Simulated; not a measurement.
## Run report: Ti₂O, single-point calculation

- system: Ti₂O (P-3m1, 3 atoms in the cell)
- method: DFT r2SCAN, scalar-relativistic, plane waves, PAW, spin-polarised

The structure derives from an entry of the Crystallography Open Database. It belongs to a series of runs on one base structure; here: antiferromagnetic in the cell, signs +-. Figures and captions count atoms from 1; the log counts them from 0 in places.

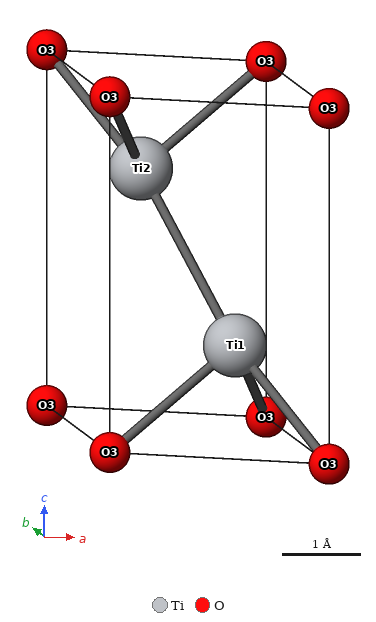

*The structure (ball-and-stick view of the cell of the calculation, seen slightly off an axis; atoms are numbered from 1 in the order of the input). An atom can appear more than once, as a periodic image.*

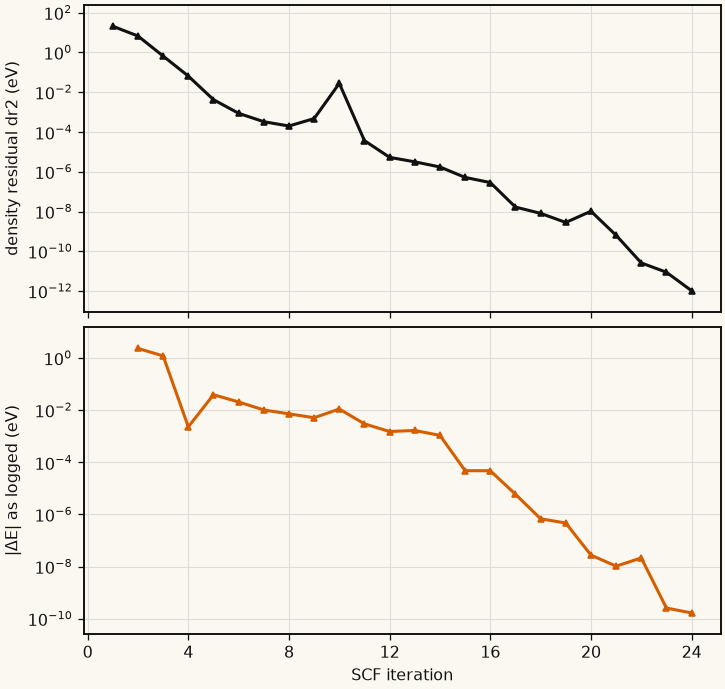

*Convergence of the self-consistent field: density residual dr2 and size of the energy change against the SCF iteration.*

The residual falls unevenly and jumps up by a factor of two or more 3 times on the way down.

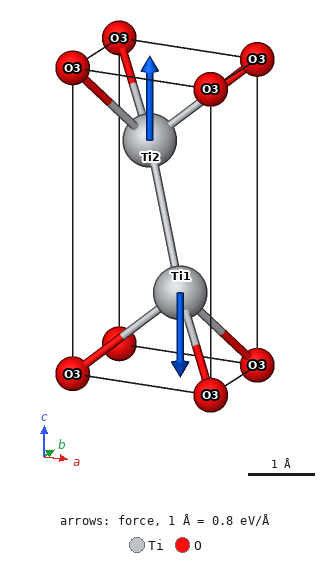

*Forces on the atoms as blue arrows (ball-and-stick view of the cell of the calculation, seen slightly off an axis; atoms are numbered from 1 in the order of the input).*

The largest act on Ti1, Ti2 (1.05 eV/Å). The geometry is not a stationary point of this energy.

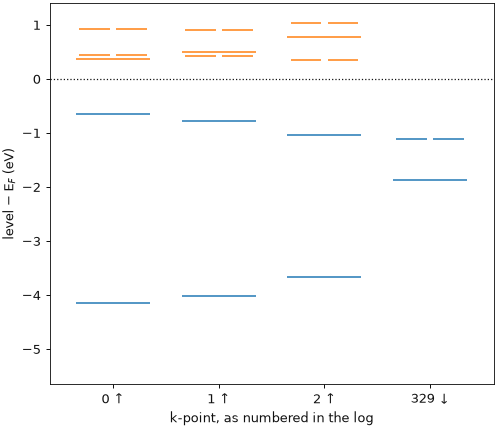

*Kohn–Sham levels near the Fermi level (dotted) at the few k-points that the log prints; levels within 0.02 eV of each other stand side by side.*

The system is metallic on the full mesh.

The input and output of the run follow.

**The input**
```yaml
crystal:
  lattice:
    - [2.9193980238, 0.0, 0.0]
    - [-1.4596990119, 2.5282728524, 0.0]
    - [0.0, 0.0, 4.713]
  atoms:
    - { symbol: Ti, position: [0.6666666667, 0.3333333333, 0.27874], spin: 1.0 }
    - { symbol: Ti, position: [0.3333333333, 0.6666666667, 0.72126], spin: -1.0 }
    - { symbol: O, position: [0.0, 0.0, 0.0] }
basis:
  ecutwfc: 500
kpoints:
  mp_grid: { grid: [18, 18, 10] }
hamiltonian:
  xc: r2scan
scf:
  occupations: { method: gaussian, width: 0.1 }
  lower_state_search: "off"
output:
  forces: true
  stress: true
  eigenvalues: true
  populations: true
magnetization:
  spin_polarized: true
```

Launch command:
```bash
dft run input.yaml --threads 1 --pin off --max-ram 2560MiB --backend cpu --events-out ev --progress --plain --runs-dir out
```

**Log**
```
Engine: dft, x86_64-unknown-linux-gnu
Pseudopotentials: kind: paw
Pseudopotential: Ti, paw, valence charge 12, recommended cutoff 500 eV (meta_gga), Ti.paw
Pseudopotential: O, paw, valence charge 6, recommended cutoff 500 eV (meta_gga), O.paw
Functional definition: r2SCAN
  parameter k0 = 0.174
  parameter k1 = 0.065
  parameter a1 = 4.9479
  exchange = r2scan_x(k0 = k0, k1 = k1, a1 = a1)
  correlation = r2scan_c
Crystal: 3 atoms, lattice volume = 34.787 Å³
Basis set: ecut = 500 eV, 881 PW (Γ), exchange–correlation on 96×96×144 points (64 copies of the dense FFT grid, shifted against one another)
Bands: 20, of which v1, the nominal top of the filled ones, is band 15 counted from 1 (14 counted from 0)
Symmetry: 6 space group operations
Space group: P3m1 (ITA 156), of the structure as read, at distance tolerance 3.3e-5 Å
Magnetic group: BNS 164.87 (UNI 1317), of the structure as read, at distance tolerance 3.3e-5 Å
k-points: 330 of 3240 (time reversal used)
Non-local potential: Ti, projectors of the file, l = 0: 3, l = 1: 2, l = 2: 3, l = 3: 1
Non-local potential: O, projectors of the file, l = 0: 2, l = 1: 2, l = 2: 1
PAW form: soft (Blöchl's): semilocal exchange-correlation on the pseudo side does not see the compensation charge
PAW frozen core: Ti, regenerated for the run's functional (the file was generated under x = pbe(κ = 0.804, μ = 0.2195149727645171), c = pbe(β = 0.06672455060314922))
PAW frozen core: O, regenerated for the run's functional (the file was generated under x = pbe(κ = 0.804, μ = 0.2195149727645171), c = pbe(β = 0.06672455060314922))
PAW one-centre angular grid: Ti, 590 points (default); XC on 160 Gauss nodes
PAW one-centre angular grid: O, 302 points (default); XC on 160 Gauss nodes
Initial density: superposition of atomic densities (chi_scale 0.1, normalization cell, long waves kept (reshape's long-wave potential 0.13 eV rms))
Starting moments: Σ|m| = 2 μB on 2 of 3 sites
Starting magnetic order: antiferromagnet; an inversion exchanges its spin sublattices: spin-degenerate at every k-point
Initial wavefunctions: pseudopotential atomic-orbital guess
Functional: x = r2scan, c = r2scan; τ floored in thin density (d = 2e-4 eV/Å³)
SCF iter   1: F=-5565.820738 eV  HF=-5584.053587 eV  |F-HF|=1.82e1  |Δ(HF+E_count)|=         —  Δρ=9.43e-2 (↑9.43e-2 ↓9.43e-2)  dr2=2.07e1  dr2_τ=1.00e-1  dr2_m=5.34e-1  M=-0.000 μB ∫|m|=0.915 μB  β_m=0.30  ethr=3.10e-3  ⟨swp⟩=4.6  Hψ=53323  notcnv=0
preconditioner: auto → none  [metal: Δε(μ)=0.006 eV  Ē_g=7.466 eV  σ=0.100 eV  W_gap=0.04  n_scr=8 (ndim 8)  ℏωp=23.6 eV  f_vac=0.000  D(μ)=0.74/eV (n_scr^D=2)  sad-step TF]
SCF iter   2: F=-5576.719391 eV  HF=-5581.713434 eV  |F-HF|=4.99e0  |Δ(HF+E_count)|=    2.34e0  Δρ=4.86e-2 (↑4.86e-2 ↓4.86e-2)  dr2=6.70e0  dr2_τ=4.47e-2  dr2_m=3.51e-1  M=-0.000 μB ∫|m|=0.775 μB  β_m=0.30  ethr=3.10e-3  ⟨swp⟩=2.0  Hψ=28646  notcnv=0  defer=394  κ⁻¹=1.0e0(r=1)
SCF iter   3: F=-5580.319479 eV  HF=-5580.503189 eV  |F-HF|=1.84e-1  |Δ(HF+E_count)|=    1.21e0  Δρ=2.92e-2 (↑2.92e-2 ↓2.92e-2)  dr2=6.57e-1  dr2_τ=2.01e-2  dr2_m=1.92e-1  M=0.000 μB ∫|m|=0.733 μB  β_m=0.30  ethr=3.10e-3  ⟨swp⟩=3.2  Hψ=30160  notcnv=0  defer=418  κ⁻¹=1.2e-1(r=2)
SCF iter   4: F=-5580.555452 eV  HF=-5580.505493 eV  |F-HF|=5.00e-2  |Δ(HF+E_count)|=   2.30e-3  Δρ=2.12e-2 (↑2.12e-2 ↓2.12e-2)  dr2=6.48e-2  dr2_τ=4.82e-3  dr2_m=1.16e-1  M=-0.000 μB ∫|m|=0.672 μB  β_m=0.30  ethr=2.19e-3  ⟨swp⟩=2.0  Hψ=25952  notcnv=0  defer=442  κ⁻¹=4.1e-3(r=3)
SCF iter   5: F=-5580.578437 eV  HF=-5580.544698 eV  |F-HF|=3.37e-2  |Δ(HF+E_count)|=   3.92e-2  Δρ=1.58e-2 (↑1.58e-2 ↓1.58e-2)  dr2=4.23e-3  dr2_τ=1.84e-3  dr2_m=7.76e-2  M=0.000 μB ∫|m|=0.602 μB  β_m=0.30  ethr=2.16e-4  ⟨swp⟩=2.4  Hψ=26118  notcnv=0  defer=442  κ⁻¹=7.4e-5(r=4)
SCF iter   6: F=-5580.584379 eV  HF=-5580.565434 eV  |F-HF|=1.89e-2  |Δ(HF+E_count)|=   2.07e-2  Δρ=1.27e-2 (↑1.27e-2 ↓1.25e-2)  dr2=8.70e-4  dr2_τ=9.91e-4  dr2_m=5.03e-2  M=-0.000 μB ∫|m|=0.547 μB  β_m=0.30  ethr=1.41e-5  ⟨swp⟩=2.0  Hψ=27502  notcnv=0  defer=442  κ⁻¹=7.3e-6(r=5)
SCF iter   7: F=-5580.588879 eV  HF=-5580.575612 eV  |F-HF|=1.33e-2  |Δ(HF+E_count)|=   1.02e-2  Δρ=1.06e-2 (↑1.01e-2 ↓1.06e-2)  dr2=3.29e-4  dr2_τ=6.38e-4  dr2_m=3.41e-2  M=0.000 μB ∫|m|=0.496 μB  β_m=0.30  ethr=2.90e-6  ⟨swp⟩=2.0  Hψ=24602  notcnv=0  defer=442  κ⁻¹=5.0e-6(r=6)
SCF iter   8: F=-5580.592246 eV  HF=-5580.582848 eV  |F-HF|=9.40e-3  |Δ(HF+E_count)|=   7.24e-3  Δρ=8.73e-3 (↑8.73e-3 ↓8.43e-3)  dr2=2.00e-4  dr2_τ=4.13e-4  dr2_m=2.34e-2  M=-0.000 μB ∫|m|=0.451 μB  β_m=0.30  ethr=1.10e-6  ⟨swp⟩=2.4  Hψ=25263  notcnv=0  defer=443
Mixer restart at iter 8: flushing history
spin-set hold released at iteration 8 (site moments contracting): the magnetisation degrees of freedom join the quasi-Newton model from the next iteration; the mixer history was flushed
SCF iter   9: F=-5580.594491 eV  HF=-5580.587990 eV  |F-HF|=6.50e-3  |Δ(HF+E_count)|=   5.14e-3  Δρ=7.51e-3 (↑6.80e-3 ↓7.51e-3)  dr2=4.73e-4  dr2_τ=2.75e-4  dr2_m=1.63e-2  M=0.000 μB ∫|m|=0.411 μB  β_m=0.30  ethr=6.67e-7  ⟨swp⟩=2.3  Hψ=23610  notcnv=0  defer=443  κ⁻¹=1.0e0(r=1)
SCF iter  10: F=-5580.575888 eV  HF=-5580.599115 eV  |F-HF|=2.32e-2  |Δ(HF+E_count)|=   1.11e-2  Δρ=7.06e-3 (↑7.06e-3 ↓1.23e-3)  dr2=2.78e-2  dr2_τ=3.00e-4  dr2_m=5.45e-3  M=-0.000 μB ∫|m|=0.314 μB  β_m=0.30  ethr=6.67e-7  ⟨swp⟩=2.6  Hψ=28890  notcnv=0  defer=444  κ⁻¹=2.9e-2(r=2)
SCF iter  11: F=-5580.603473 eV  HF=-5580.602103 eV  |F-HF|=1.37e-3  |Δ(HF+E_count)|=   2.99e-3  Δρ=1.29e-3 (↑1.25e-3 ↓1.29e-3)  dr2=3.68e-5  dr2_τ=4.61e-6  dr2_m=5.02e-4  M=0.000 μB ∫|m|=0.198 μB  β_m=0.30  ethr=6.67e-7  ⟨swp⟩=2.6  Hψ=29840  notcnv=0  defer=443  κ⁻¹=2.4e-4(r=3)
SCF iter  12: F=-5580.604547 eV  HF=-5580.603624 eV  |F-HF|=9.23e-4  |Δ(HF+E_count)|=   1.52e-3  Δρ=9.77e-4 (↑9.77e-4 ↓9.76e-4)  dr2=5.31e-6  dr2_τ=3.15e-6  dr2_m=3.00e-4  M=0.000 μB ∫|m|=0.157 μB  β_m=0.30  ethr=1.23e-7  ⟨swp⟩=2.6  Hψ=24543  notcnv=0  defer=442  κ⁻¹=1.2e-4(r=4)
SCF iter  13: F=-5580.605673 eV  HF=-5580.605296 eV  |F-HF|=3.78e-4  |Δ(HF+E_count)|=   1.67e-3  Δρ=6.09e-4 (↑6.09e-4 ↓6.08e-4)  dr2=3.16e-6  dr2_τ=1.20e-6  dr2_m=1.17e-4  M=0.000 μB ∫|m|=0.099 μB  β_m=0.30  ethr=1.77e-8  ⟨swp⟩=3.5  Hψ=31412  notcnv=0  defer=442  κ⁻¹=1.2e-4(r=5)
SCF iter  14: F=-5580.606425 eV  HF=-5580.606380 eV  |F-HF|=4.46e-5  |Δ(HF+E_count)|=   1.08e-3  Δρ=1.98e-4 (↑1.98e-4 ↓1.97e-4)  dr2=1.74e-6  dr2_τ=3.47e-7  dr2_m=1.16e-5  M=-0.000 μB ∫|m|=0.019 μB  β_m=0.30  ethr=1.05e-8  ⟨swp⟩=3.6  Hψ=34367  notcnv=0  defer=442  κ⁻¹=2.3e-5(r=6)
SCF iter  15: F=-5580.606454 eV  HF=-5580.606428 eV  |F-HF|=2.62e-5  |Δ(HF+E_count)|=   4.79e-5  Δρ=1.47e-4 (↑1.47e-4 ↓1.47e-4)  dr2=5.20e-7  dr2_τ=2.13e-7  dr2_m=6.48e-6  M=-0.000 μB ∫|m|=0.012 μB  β_m=0.30  ethr=5.79e-9  ⟨swp⟩=2.8  Hψ=24728  notcnv=0  defer=438  κ⁻¹=2.0e-5(r=7)
SCF iter  16: F=-5580.606479 eV  HF=-5580.606476 eV  |F-HF|=3.37e-6  |Δ(HF+E_count)|=   4.76e-5  Δρ=5.31e-5 (↑5.30e-5 ↓5.31e-5)  dr2=2.87e-7  dr2_τ=2.13e-8  dr2_m=8.08e-7  M=-0.000 μB ∫|m|=0.003 μB  β_m=0.30  ethr=1.73e-9  ⟨swp⟩=3.0  Hψ=26942  notcnv=0  defer=438  κ⁻¹=1.6e-6(r=8)
SCF iter  17: F=-5580.606482 eV  HF=-5580.606482 eV  |F-HF|=6.26e-7  |Δ(HF+E_count)|=   5.97e-6  Δρ=2.13e-5 (↑2.13e-5 ↓2.13e-5)  dr2=1.68e-8  dr2_τ=2.97e-9  dr2_m=1.35e-7  M=-0.000 μB ∫|m|=0.001 μB  β_m=0.30  ethr=3.33e-10  ⟨swp⟩=7.1  Hψ=70615  notcnv=0  κ⁻¹=4.0e-7(r=8)
SCF iter  18: F=-5580.606483 eV  HF=-5580.606482 eV  |F-HF|=2.85e-7  |Δ(HF+E_count)|=   6.83e-7  Δρ=1.44e-5 (↑1.44e-5 ↓1.44e-5)  dr2=8.12e-9  dr2_τ=1.50e-9  dr2_m=5.81e-8  M=-0.000 μB ∫|m|=0.001 μB  β_m=0.30  ethr=5.61e-11  ⟨swp⟩=5.0  Hψ=51268  notcnv=0  κ⁻¹=2.4e-7(r=8)
iter 19 did not close the SCF: its close was put off for a magnetic moment that had not settled (scf_convergence_deferred on its scf_iter line)
SCF iter  19: F=-5580.606483 eV  HF=-5580.606483 eV  |F-HF|=3.10e-8  |Δ(HF+E_count)|=   4.69e-7  Δρ=5.39e-6 (↑5.39e-6 ↓4.75e-6)  dr2=2.83e-9  dr2_τ=1.51e-10  dr2_m=7.82e-9  M=0.000 μB ∫|m|=0.000 μB  β_m=0.30  ethr=2.71e-11  ⟨swp⟩=5.0  Hψ=51329  notcnv=0  κ⁻¹=8.4e-6(r=8)
iter 20 did not close the SCF: its close was put off for a magnetic moment that had not settled (scf_convergence_deferred on its scf_iter line)
SCF iter  20: F=-5580.606483 eV  HF=-5580.606483 eV  |F-HF|=8.91e-9  |Δ(HF+E_count)|=   2.76e-8  Δρ=4.77e-6 (↑3.64e-6 ↓4.77e-6)  dr2=1.04e-8  dr2_τ=1.61e-10  dr2_m=4.65e-9  M=0.000 μB ∫|m|=0.000 μB  β_m=0.30  ethr=9.45e-12  ⟨swp⟩=1.0  Hψ=37479  notcnv=0  κ⁻¹=1.0e-5(r=8)
iter 21 did not close the SCF: its close was put off for a magnetic moment that had not settled (scf_convergence_deferred on its scf_iter line)
SCF iter  21: F=-5580.606483 eV  HF=-5580.606483 eV  |F-HF|=1.20e-8  |Δ(HF+E_count)|=   1.04e-8  Δρ=3.54e-6 (↑3.54e-6 ↓3.21e-6)  dr2=6.39e-10  dr2_τ=7.00e-11  dr2_m=3.50e-9  M=0.000 μB ∫|m|=0.000 μB  β_m=0.30  ethr=9.45e-12  ⟨swp⟩=1.0  Hψ=37216  notcnv=0  κ⁻¹=3.7e-6(r=8)
iter 22 did not close the SCF: its close was put off for a magnetic moment that had not settled (scf_convergence_deferred on its scf_iter line)
SCF iter  22: F=-5580.606483 eV  HF=-5580.606483 eV  |F-HF|=2.86e-10  |Δ(HF+E_count)|=   2.15e-8  Δρ=5.76e-7 (↑5.62e-7 ↓5.76e-7)  dr2=2.61e-11  dr2_τ=1.89e-12  dr2_m=8.74e-11  M=0.000 μB ∫|m|=0.000 μB  β_m=0.30  ethr=2.13e-12  ⟨swp⟩=1.0  Hψ=41216  notcnv=0  κ⁻¹=6.2e-6(r=8)
iter 23 did not close the SCF: its close was put off for a magnetic moment that had not settled (scf_convergence_deferred on its scf_iter line)
SCF iter  23: F=-5580.606483 eV  HF=-5580.606483 eV  |F-HF|=1.36e-10  |Δ(HF+E_count)|=  2.57e-10  Δρ=4.11e-7 (↑4.04e-7 ↓4.11e-7)  dr2=8.88e-12  dr2_τ=1.08e-12  dr2_m=4.69e-11  M=0.000 μB ∫|m|=0.000 μB  β_m=0.30  ethr=1.00e-12  ⟨swp⟩=1.0  Hψ=32005  notcnv=0  κ⁻¹=2.1e-6(r=8)
SCF iter  24: F=-5580.606483 eV  HF=-5580.606483 eV  |F-HF|=2.73e-11  |Δ(HF+E_count)|=  1.67e-10  Δρ=1.64e-7 (↑1.64e-7 ↓1.61e-7)  dr2=1.04e-12  dr2_τ=1.77e-13  dr2_m=7.96e-12  M=0.000 μB ∫|m|=0.000 μB  ethr=1.00e-12  ⟨swp⟩=1.0  Hψ=32655  notcnv=0
WARN: the starting moments were not kept: the SCF closed with an absolute magnetisation of 1.2e-5 μB, where they sum to 2 μB in size (2 sites). That is at most 0.1 of that sum. Measured as dr2_m measures the in/out step, that magnetisation stands 3.3e-11 eV from none, at or under the dr2_threshold of 1.0e-7 eV: it is no larger than a step whose dr2_m would equal this threshold. The system may hold no moment; this SCF shows only that its start led to no more than that. To try another start: raise the starting moments (crystal.atoms[].spin, magnetization.per_species, magnetization.initial_magnetization, or on a non-collinear deck that types none of these the spinor_matrix: blocks that start its atoms; where the total moment is fixed, keep their sum and leave initial_magnetization as it is; typed ones take the place of any that the run laid by itself, positive ones on a crystal's lanthanoids without a Hubbard term where scf.initial_density.shell_occupations: [] is typed) or, if the notice of its spin-set hold's release reads "site moments contracting" or "site moments show no strong build", lengthen the hold (scf.mixing.spin_hold: { on: { confirm: 4 } }). Each may lead to a state that holds a moment. A second SCF, from the converged charge density, with the starting moments and any scf.initial_density.shell_occupations laid on it anew, would have followed, and was not run: the deck does not ask for one (magnetization.retry_lost_moments is false, the default). To let it run, set magnetization.retry_lost_moments: true and run the deck again, where that key's refused combinations let it; where memory then withholds it, that run's warning says so.
SCF 1 converged in 24 iterations: F = -5580.606483 eV  dr2 = 1.04e-12
  greatest PAW one-centre occupation: 1.002 electrons in one spin orbital (limit 2), on the Ti atom at site 0 (counted from 0), in its partial waves of l = 1
this state was not tested for a lower state beside it, because the mixer in use, unlike msr1, does not test its closes by its own steps (another_mixer; see scf.mixing.algorithm and scf.lower_state_search)
SCF converged after 24 iterations
Magnetization: 0.0000 μB (15.0000 up, 15.0000 down)
Absolute magnetization: 0.0000 μB (∫|ρ↑−ρ↓|, with the PAW one-centre terms)
Spin contamination: 0.0000 ħ² per cell (⟨S²⟩ above its minimum at these occupations)
Per-site moments (μB) at R_I (Å): [(3.819353209774924e-6, 0.8815129394801346), (-3.7945427279620854e-6, 0.8815129394801346), (-2.7014131561518397e-9, 0.8815129394801346)]
Free energy (F): -5580.606483 eV
Harris-Foulkes:  -5580.606483 eV  (|F-HF|=2.73e-11)
Internal energy: -5580.602558 eV  (E = F + TS)
E sigma→0 (E₀):  -5580.604520 eV
Entropy (-TS):   -0.003925 eV (-1.308 meV/atom)
Fermi energy:    16.282137 eV
--- Per-component energies (eV) ---
  E_band       = -266.085202
  E_kinetic    = 728.537340
  E_local      = -1662.686068  (includes V_loc(G=0)·N_el)
  E_nonlocal   = 61.306168
  E_hartree    = 677.437046
  E_xc         = -262.485966
  E_vxc        = -375.484844  (∫ρ·V_xc dr)
  E_paw        = -2273.816877  (= ΣΔE_a)
  E_vpaw       = -397.520687  (= ΣTr[D̂ρ^β])
  E_aug_tail   = 0.001199  (compensation charges beyond the density's cutoff)
  E_vtau       = 24.887591  (kinetic-family band-sum trace: ∫τ·v_τ [+ j·A + Jᵃ·Aᵃ] dr)
  E_ewald      = -2848.356544
  E_core_change = -0.538855  (= ΣΔE_core)
  E_smearing   = -0.003925  (= −TS)
  E_closure    = -0.000000  (closes the sum)
  Σ components = -5580.606483   (vs F -5580.606483, Δ=0.00e0)
--- Forces (eV/Å), atoms counted from 1 ---
  atom   1  Ti    -0.00000000     0.00000000    -1.04895167
  atom   2  Ti     0.00000000    -0.00000000     1.04895142
  atom   3  O     -0.00000000    -0.00000000    -0.00000028
  max |Σ_I F_I| component: 5.41e-7 eV/Å
--- Stress (GPa, compression-positive) ---
        6.417732       0.000000      -0.000000
        0.000000       6.417732      -0.000000
       -0.000000       0.000000      14.220066
  P = ⅓ Tr σ = 9.0185 GPa (90.185 kbar)
--- Band table (eV; the first three rows and the last of 660) ---
  k-point 0 ↑: bands = ["-43.3836", "-43.1961", "-19.0796", "-18.2781", "-18.2781", "-18.1620", "-18.1508", "-18.1508", "-6.2633", "8.1917", "10.0220", "10.0220", "12.1314", "15.6288", "16.6577", "16.7208", "16.7208", "17.2145", "17.2145", "17.7412"]
  k-point 1 ↑: bands = ["-43.3810", "-43.1988", "-19.0606", "-18.2770", "-18.2770", "-18.1838", "-18.1519", "-18.1519", "-6.2559", "8.1334", "10.0130", "10.0130", "12.2626", "15.5086", "16.7172", "16.7172", "16.7887", "17.1916", "17.1916", "17.8606"]
  k-point 2 ↑: bands = ["-43.3738", "-43.2062", "-19.0058", "-18.2741", "-18.2741", "-18.2460", "-18.1548", "-18.1548", "-6.2366", "7.9916", "9.9897", "9.9897", "12.6175", "15.2511", "16.6351", "16.6351", "17.0639", "17.3120", "17.3120", "18.0885"]
  k-point 329 ↓: bands = ["-43.1948", "-43.1948", "-18.8060", "-18.8060", "-18.6894", "-18.5760", "-18.2558", "-18.2558", "-5.7162", "8.2342", "8.2342", "8.9390", "14.4166", "15.1697", "15.1698", "17.7397", "17.7397", "18.0411", "19.1363", "19.1363"]
--- Löwdin populations: 3 sites ---
  site symbol       q [e]    m [muB]
     0     Ti     11.4869     0.0000
     1     Ti     11.4869    -0.0000
     2      O      6.7701    -0.0000
  spilling = 0.008537 (of n_electrons = 30.000000)
```

**Summary**

| quantity | value |
| --- | --- |
| outcome | converged |
| space group (tolerance 0.01 Å) | P-3m1 (164) |
| electrons treated | 30 |
| free energy | −5580.6065 eV |
| Fermi energy | 16.282 eV |
| gap on the k-point mesh | none (metallic) |
| net moment of the cell | 0.00 μB |
| integrated absolute moment | 0.00 μB |
| pressure | 9.02 GPa |
| largest force (length of the vector) | 1.049 eV/Å |
| hardware | 1 thread of Intel Xeon @ 2.50GHz (Skylake/Cascade Lake), 189 GiB of memory available, shared host |
| wall time | 9.6 min |
| peak memory | 0.92 GiB |

**Notes**

The electronic state found may not be the lowest one. The program warns: starting moments were lost or changed; no lower state was ruled out.
